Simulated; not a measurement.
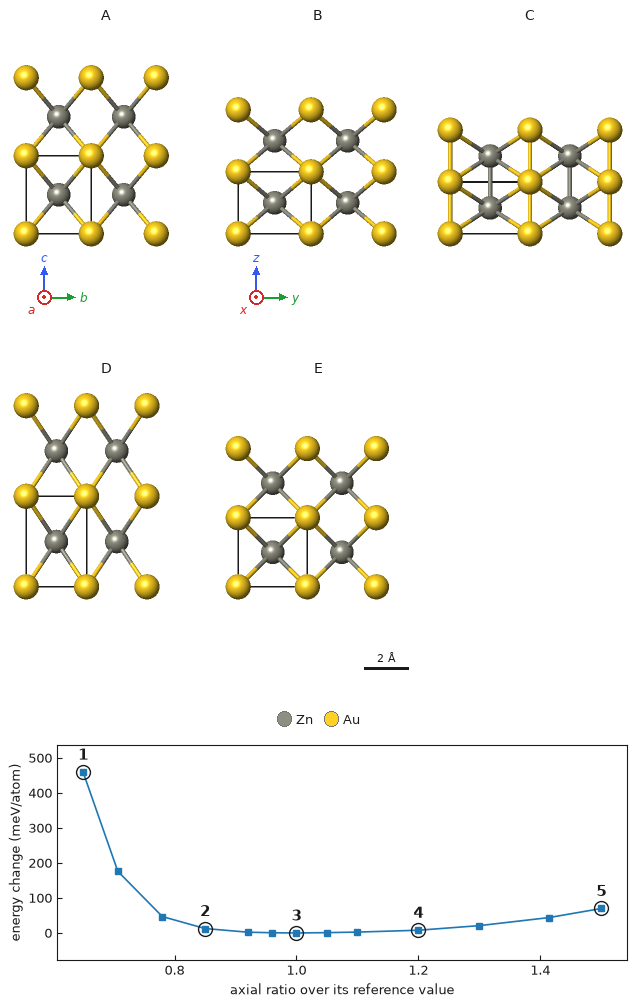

A crystal of ZnAu (Pm-3m): the ratio of the cell's length along z to its lengths across, counted as 1 for the reference, is changed at fixed volume (a tetragonal or Bain path), with the atoms kept at their fractional coordinates. x, y and z are the Cartesian axes of the input. The frames are shuffled; the numbered points of the plot belong to them. Style: ball-and-stick. Shown: the cell of the calculation, repeated 3 × 2 × 2 with one cell outlined, along the a axis.

These are results of DFT LDA, scalar-relativistic, plane waves, PAW, not measurements. Set-up: plane-wave cutoff 420 eV; k-point mesh 16 × 16 × 16; occupations gaussian; smearing width 0.15 eV; no spin polarisation. Energies (free energies at the smearing named) are counted from the cell as listed in its source, which wasn't relaxed.

Question: Match the frames to the points.

Answer: Point 1 is frame C (the relative ratio 0.65, 460 meV/atom); 2 is frame B (the relative ratio 0.85, 13 meV/atom); 3 is frame E (the relative ratio 1.00, 0 meV/atom); 4 is frame A (the relative ratio 1.20, 8 meV/atom); 5 is frame D (the relative ratio 1.50, 70 meV/atom). Of the computed points the lowest is at the relative ratio 1.00, 0 meV/atom. At the ends of the scan the energy is 460 meV/atom (0.65) and 70 meV/atom (1.50). The unrelaxed reference is under a pressure of −6.9 GPa. The distortion takes the space group from Pm-3m to P4/mmm. At the relative ratio 1.50 the cell of the drawing goes a 3.147 → 2.749 Å, b 3.147 → 2.749 Å, c 3.147 → 4.124 Å.

Time and hardware: 12 of the runs behind this (LDA single point; inputs of 2 atoms) needed 2.6 to 6.7 s of wall time each (median 5.8 s), on one thread (processor not recorded). Launch command: `dft run input.yaml --threads 1 --pin off --max-ram 1228MiB --backend cpu --events-out ev --progress --plain --runs-dir out`. The program was a development build.
